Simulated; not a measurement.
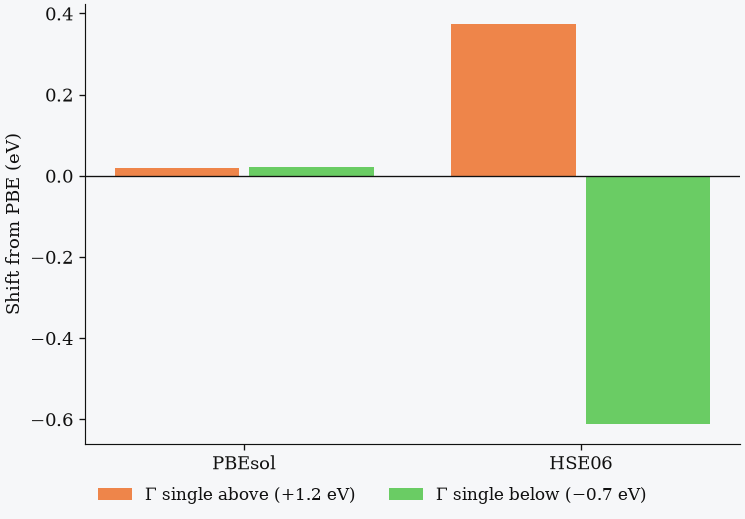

Levels near the Fermi level of NbRh, space group P4/mmm (No. 123), 2 atoms in the cell (a = 2.842 Å, c = 3.809 Å (tetragonal axes)), a metal, by three methods on one cell, as shifts from PBE. Each level is counted from the Fermi level of its run and named by k point, degeneracy (spin aside) and side; the legend gives its PBE energy. The cell is at 7 GPa in PBE.

Which method departs most from PBE, and how?

HSE06: it moves Γ single above by +0.37 eV and Γ single below by −0.61 eV. Exact exchange pushes filled levels down from the Fermi level and so widens the occupied bands. At these levels the other method stays within 0.02 eV of PBE.

| method | Γ single above (eV) | Γ single below (eV) |
| --- | --- | --- |
| PBE | 1.21 | −0.70 |
| PBEsol | 1.23 | −0.68 |
| HSE06 | 1.59 | −1.31 |

Settings. PBE: built-in PAW, 9×9×7 k mesh, 420 eV cutoff, Fermi-Dirac smearing of 0.05 eV. PBEsol: built-in PAW, 9×9×7 k mesh, 420 eV cutoff, Gaussian smearing of 0.02 eV. HSE06: built-in PAW, 6×6×4 k mesh, 420 eV cutoff, Fermi-Dirac smearing of 0.05 eV. No run carries moments or holds spin-orbit coupling.

PBEsol and HSE06: the PAW data sets were made with another functional. HSE06: the k mesh is coarse, so the values aren't converged, least of all with exact exchange. The meshes or smearings differ, which moves the Fermi levels by some hundredths of an eV or more.

Wall times with 2 atoms in the input: PBEsol single point, 1.6 s on 2 threads of Arm Neoverse V1; PBE single point, 2.2 s on 2 threads of Intel Xeon at 2.7 GHz; HSE06 single point, 26 s on one NVIDIA H100 GPU, with 2 threads of AMD EPYC 7R13 (Zen 3). The times give a sense of scale, and aren't a controlled comparison. The hosts were shared with other jobs. The program was a development build.
